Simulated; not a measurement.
# Band-structure calculation, with input and output: Rb₃Sb

Rb₃Sb (Fm-3m, 4 atoms in the cell), computed with DFT, r2SCAN, plane waves, PAW, no spin polarisation.

The structure derives from a Materials Project entry. The geometry comes from this level: r2SCAN (a point of a series of strains). Figures and captions count atoms from 1; the log counts them from 0 in places.

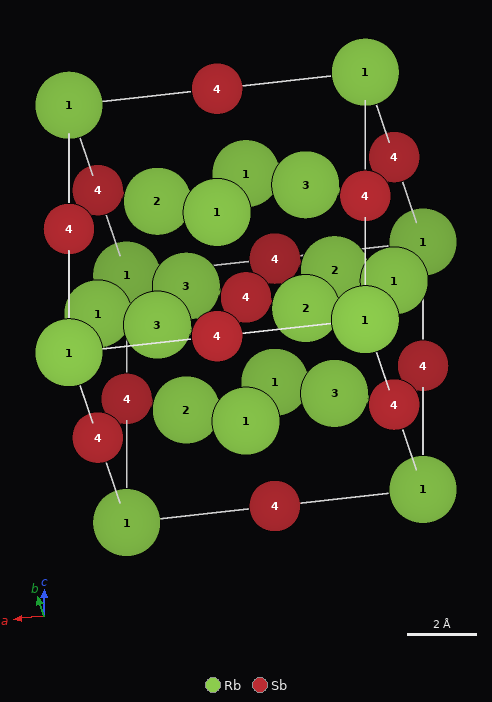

The structure as given in the input (spheres-only view of the cell 4 times as large as that of the calculation, set on its symmetry axes, seen at an oblique angle; atoms are numbered from 1 in the order of the input). An atom can appear more than once, as a periodic image.

Input:
```yaml
crystal:
  lattice:
    - [0.0, 4.4179271091, 4.4179271091]
    - [4.4179271091, 0.0, 4.4179271091]
    - [4.4179271091, 4.4179271091, 0.0]
  atoms:
    - { symbol: Rb, position: [0.0, 0.0, 0.0] }
    - { symbol: Rb, position: [0.75, 0.75, 0.75] }
    - { symbol: Rb, position: [0.25, 0.25, 0.25] }
    - { symbol: Sb, position: [0.5, 0.5, 0.5] }
kpoints:
  mp_grid: { grid: [6, 6, 6] }
  band_path:
    path:
      - [0.0, 0.0, 0.0]
      - [0.5, 0.0, 0.5]
      - [0.625, 0.25, 0.625]
      - [0.375, 0.375, 0.75]
      - [0.5, 0.5, 0.5]
      - [0.5, 0.25, 0.75]
      - [0.0, 0.5, 0.5]
    npoints: 1
hamiltonian:
  xc: r2scan
scf:
  occupations: { method: fixed }
  n_extra_bands: 5
output:
  forces: true
  stress: true
  eigenvalues: true
```

Run on 4 threads of Arm Neoverse V1, 24 GiB of memory available, shared host.

Launch command:
```bash
dft run input.yaml --threads 4 --pin off --max-ram 4608MiB --backend cpu --events-out ev --progress --plain --runs-dir out
```

Output:
```
scf.n_extra_bands = 5 over 21 filled bands (N_el = 42.0): the run solves 26 bands
Engine: dft, aarch64-unknown-linux-gnu
Pseudopotentials: kind: paw
Pseudopotential: Rb, paw, valence charge 9, recommended cutoff 500 eV (meta_gga), Rb.paw
Pseudopotential: Sb, paw, valence charge 15, recommended cutoff 500 eV (meta_gga), Sb.paw
Functional definition: r2SCAN
  parameter k0 = 0.174
  parameter k1 = 0.065
  parameter a1 = 4.9479
  exchange = r2scan_x(k0 = k0, k1 = k1, a1 = a1)
  correlation = r2scan_c
Crystal: 4 atoms, lattice volume = 172.459 Å³
Basis set: ecut = 500 eV, 4381 PW (Γ), exchange–correlation on 192×192×192 points (64 copies of the dense FFT grid, shifted against one another)
Bands: 26, of which v1, the nominal top of the filled ones, is band 21 counted from 1 (20 counted from 0)
Symmetry: 48 space group operations
Space group: Fm-3m (ITA 225), of the structure as read, at distance tolerance 5.6e-5 Å
k-points: 16 of 216
Non-local potential: Rb, projectors of the file, l = 0: 3, l = 1: 2, l = 2: 2
Non-local potential: Sb, projectors of the file, l = 0: 2, l = 1: 2, l = 2: 2, l = 3: 2
PAW form: soft (Blöchl's): semilocal exchange-correlation on the pseudo side does not see the compensation charge
PAW frozen core: Rb, regenerated for the run's functional (the file was generated under x = pbe(κ = 0.804, μ = 0.2195149727645171), c = pbe(β = 0.06672455060314922))
PAW frozen core: Sb, regenerated for the run's functional (the file was generated under x = pbe(κ = 0.804, μ = 0.2195149727645171), c = pbe(β = 0.06672455060314922))
PAW one-centre angular grid: Rb, 302 points (default); XC on 160 Gauss nodes
PAW one-centre angular grid: Sb, 590 points (default); XC on 160 Gauss nodes
Initial density: superposition of atomic densities (neutral atoms: chi_scale 0, normalization atom), corrected by the library's trained network
Initial wavefunctions: pseudopotential atomic-orbital guess
Functional: x = r2scan, c = r2scan; τ floored in thin density (d = 2e-4 eV/Å³)
SCF iter   1: F=—  HF=-16335.094222 eV  |F-HF|=—  |Δ(HF+E_count)|=         —  Δρ=4.27e-3  dr2=5.82e-2  dr2_τ=3.38e-3  ethr=1.77e-3  ⟨swp⟩=5.3  Hψ=1622  notcnv=0  defer=24
preconditioner: auto → Resta (q_TF=auto, 2.156 Å⁻¹)  ε∞=2.3  [insulator: Δε(μ)=1.144 eV  Ē_g=12.687 eV  n_scr=26 (ndim 8)  ℏωp=14.4 eV  f_vac=0.000  ε∞_Penn≈2.3]
SCF iter   2: F=—  HF=-16335.108189 eV  |F-HF|=—  |Δ(HF+E_count)|=   1.40e-2  Δρ=2.21e-3  dr2=7.22e-3  dr2_τ=3.81e-4  ethr=1.38e-4  ⟨swp⟩=3.9  Hψ=877  notcnv=0  defer=45
SCF iter   3: F=—  HF=-16335.109138 eV  |F-HF|=—  |Δ(HF+E_count)|=   9.49e-4  Δρ=7.73e-4  dr2=6.53e-4  dr2_τ=6.36e-5  ethr=1.72e-5  ⟨swp⟩=3.2  Hψ=559  notcnv=0  defer=45
SCF iter   4: F=—  HF=-16335.109393 eV  |F-HF|=—  |Δ(HF+E_count)|=   2.55e-4  Δρ=1.22e-4  dr2=3.18e-5  dr2_τ=1.74e-6  ethr=1.56e-6  ⟨swp⟩=2.0  Hψ=483  notcnv=0  defer=45
SCF iter   5: F=—  HF=-16335.109314 eV  |F-HF|=—  |Δ(HF+E_count)|=   7.97e-5  Δρ=2.56e-5  dr2=1.33e-6  dr2_τ=2.64e-7  ethr=7.58e-8  ⟨swp⟩=3.0  Hψ=729  notcnv=0  defer=37
SCF iter   6: F=-16335.109314 eV  HF=-16335.109314 eV  |F-HF|=4.31e-9  |Δ(HF+E_count)|=   3.85e-7  Δρ=6.71e-6  dr2=4.36e-8  dr2_τ=3.61e-8  ethr=2.38e-10  ⟨swp⟩=13.5  Hψ=2989  notcnv=0
SCF 1 converged in 6 iterations: F = -16335.109314 eV  dr2 = 4.36e-8
  greatest PAW one-centre occupation: 0.993 electrons in one spin orbital (limit 2), on the Sb atom at site 3 (counted from 0), in its partial waves of l = 2
NSCF: frozen V_eff on 7 k-points
SCF converged after 6 iterations
Free energy (F): -16335.109314 eV
Harris-Foulkes:  -16335.109314 eV  (|F-HF|=4.31e-9)
Internal energy: -16335.109314 eV  (E = F + TS)
E sigma→0 (E₀):  -16335.109314 eV
Fermi energy:    5.016997 eV
--- Per-component energies (eV) ---
  E_band       = -478.587985
  E_kinetic    = 785.417361
  E_local      = -3592.009059  (includes V_loc(G=0)·N_el)
  E_nonlocal   = 880.475601
  E_hartree    = 1296.561875
  E_xc         = -501.289793
  E_vxc        = -554.907128  (∫ρ·V_xc dr)
  E_paw        = -12507.731843  (= ΣΔE_a)
  E_vpaw       = -621.963012  (= ΣTr[D̂ρ^β])
  E_aug_tail   = -0.000002  (compensation charges beyond the density's cutoff)
  E_vtau       = 31.278138  (kinetic-family band-sum trace: ∫τ·v_τ [+ j·A + Jᵃ·Aᵃ] dr)
  E_ewald      = -2696.598709
  E_core_change = 0.065255  (= ΣΔE_core)
  E_smearing   = -0.000000  (= −TS)
  E_closure    = -0.000000  (closes the sum)
  Σ components = -16335.109314   (vs F -16335.109314, Δ=0.00e0)
--- Forces (eV/Å), atoms counted from 1 ---
  atom   1  Rb    -0.00000000     0.00000000     0.00000000
  atom   2  Rb     0.00000000     0.00000000     0.00000000
  atom   3  Rb     0.00000000    -0.00000000    -0.00000000
  atom   4  Sb     0.00000000    -0.00000000    -0.00000000
  max |Σ_I F_I| component: 1.39e-16 eV/Å
--- Stress (GPa, compression-positive) ---
        0.028884      -0.000000       0.000000
        0.000000       0.028884      -0.000000
       -0.000000       0.000000       0.028884
  P = ⅓ Tr σ = 0.0289 GPa (0.289 kbar)
--- Band table (eV; the first three rows and the last of 16) ---
  k-point 0: bands = ["-24.6010", "-23.5262", "-23.5048", "-22.4464", "-22.4464", "-22.4464", "-22.4422", "-22.4422", "-8.1733", "-8.1733", "-8.1733", "-7.1711", "-7.1711", "-7.1711", "-6.9905", "-6.9905", "-6.9905", "-2.3655", "4.8533", "4.8533", "4.8533", "6.0663", "7.5714", "7.5714", "9.0542", "9.0542"]
  k-point 1: bands = ["-24.6003", "-23.5253", "-23.5065", "-22.4463", "-22.4463", "-22.4462", "-22.4422", "-22.4422", "-8.1785", "-8.1785", "-8.1770", "-7.1580", "-7.1580", "-7.1478", "-7.0234", "-6.9987", "-6.9987", "-2.3151", "4.4660", "4.8316", "4.8316", "6.7837", "7.8149", "7.8149", "8.7542", "9.0482"]
  k-point 2: bands = ["-24.5991", "-23.5222", "-23.5111", "-22.4463", "-22.4463", "-22.4460", "-22.4422", "-22.4422", "-8.1887", "-8.1887", "-8.1834", "-7.1277", "-7.1277", "-7.1061", "-7.0829", "-7.0195", "-7.0195", "-2.2208", "4.1180", "4.8003", "4.8003", "7.6722", "8.3926", "8.3926", "8.8224", "9.0723"]
  k-point 15: bands = ["-24.5977", "-23.5196", "-23.5155", "-22.4463", "-22.4462", "-22.4459", "-22.4422", "-22.4422", "-8.2265", "-8.2031", "-8.1642", "-7.2269", "-7.1277", "-7.0808", "-7.0339", "-7.0040", "-6.9942", "-2.1486", "4.2672", "4.7050", "4.8841", "7.1034", "7.7518", "8.8431", "9.2387", "9.6101"]
```

File bands.tsv:
```
# k_distance	band_0	band_1	band_2	band_3	band_4	band_5	band_6	band_7	band_8	band_9	band_10	band_11	band_12	band_13	band_14	band_15	band_16	band_17	band_18	band_19	band_20	band_21	band_22	band_23	band_24	band_25
# fermi_ev = 5.016997
# lock_threshold_ev = 1e-6
# [0, 0, 0] at k_distance = 0.000000
# [0.5, 0, 0.5] at k_distance = 0.711101
# [0.625, 0.25, 0.625] at k_distance = 0.962513
# [0.375, 0.375, 0.75] at k_distance = 1.397972
# [0.5, 0.5, 0.5] at k_distance = 1.833431
# [0.5, 0.25, 0.75] at k_distance = 2.336255
# [0, 0.5, 0.5] at k_distance = 3.131290
# levels_relative_to = fermi_ev
# free_energy_ev = -16335.109314
# largest_residual_norms_ev = 8.813e-4 8.448e-4 8.283e-4 7.139e-4 7.753e-4 7.614e-4 7.740e-4 7.478e-4 4.297e-3 3.288e-3 4.198e-3 3.173e-3 2.914e-3 3.471e-3 3.814e-3 3.606e-3 4.471e-3 2.081e-3 1.920e-3 7.299e-4 8.707e-4 2.524e-3 1.130e-3 1.670e-3 2.211e-3 1.059e-3
0.000000	-29.617966	-28.543215	-28.521751	-27.463348	-27.463348	-27.463348	-27.459229	-27.459229	-13.190261	-13.190261	-13.190261	-12.188058	-12.188058	-12.188058	-12.007447	-12.007447	-12.007447	-7.382472	-0.163727	-0.163727	-0.163727	1.049325	2.554363	2.554363	4.037201	4.037201
0.711101	-29.614667	-28.538640	-28.530501	-27.463303	-27.463303	-27.462701	-27.459219	-27.459213	-13.240378	-13.240378	-13.162638	-12.272305	-12.119495	-12.119495	-12.025710	-12.025710	-12.006418	-7.169069	-0.927167	0.000000	0.000000	1.906473	2.143374	4.244729	4.291832	4.442382
0.962513	-29.614734	-28.536247	-28.532812	-27.463309	-27.463149	-27.462867	-27.459220	-27.459219	-13.231064	-13.230677	-13.181484	-12.237511	-12.136988	-12.105510	-12.049898	-12.030557	-12.010328	-7.167785	-0.731155	-0.406005	-0.096672	2.170960	2.761126	4.008808	4.334186	4.425728
1.397972	-29.614734	-28.536247	-28.532812	-27.463309	-27.463149	-27.462867	-27.459220	-27.459219	-13.231064	-13.230677	-13.181484	-12.237511	-12.136988	-12.105510	-12.049898	-12.030557	-12.010328	-7.167785	-0.731155	-0.406005	-0.096672	2.170960	2.761126	4.008808	4.334186	4.425728
1.833431	-29.615476	-28.534818	-28.533308	-27.463325	-27.463325	-27.462844	-27.459228	-27.459228	-13.210727	-13.210727	-13.203159	-12.127085	-12.124659	-12.124658	-12.104249	-12.051998	-12.051998	-7.193397	-1.004428	-0.227332	-0.227332	3.008159	3.514340	3.805537	3.805537	4.041721
2.336255	-29.614664	-28.534574	-28.534574	-27.463303	-27.463004	-27.463004	-27.459221	-27.459217	-13.244561	-13.200378	-13.200378	-12.230340	-12.157165	-12.074960	-12.074960	-12.016891	-12.015296	-7.164478	-0.549687	-0.549687	-0.172627	2.142460	3.290339	3.290339	4.172469	4.638729
3.131290	-29.614667	-28.538640	-28.530501	-27.463303	-27.463303	-27.462701	-27.459219	-27.459213	-13.240378	-13.240378	-13.162638	-12.272305	-12.119495	-12.119495	-12.025710	-12.025710	-12.006418	-7.169069	-0.927167	0.000000	0.000000	1.906473	2.143374	4.244729	4.291832	4.442382
```

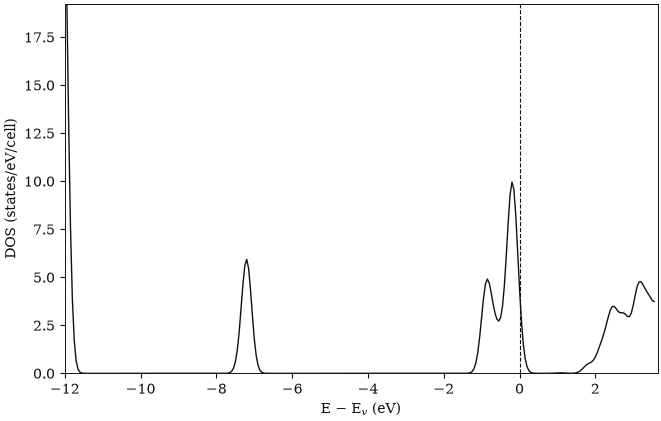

Density of states (the curve is built from the levels of the k mesh with Gaussians 0.3 eV wide, which also blur the band edges), with energies from the valence-band top. There is a gap of 1.05 eV on the k-point mesh. Small ripples come from the finite k-point mesh.

Summary:

```tsv
quantity	value
outcome	converged
space group (tolerance 0.01 Å)	Fm-3m (225)
electrons treated	42
free energy	−16335.1093 eV
Fermi energy	5.017 eV
gap on the k-point mesh	1.05 eV
pressure	0.03 GPa
largest force (length of the vector)	under 0.001 eV/Å
wall time	8.8 s (CPU time 27 s)
peak memory	0.95 GiB
```

Spin-orbit coupling is left out, which matters for Sb.
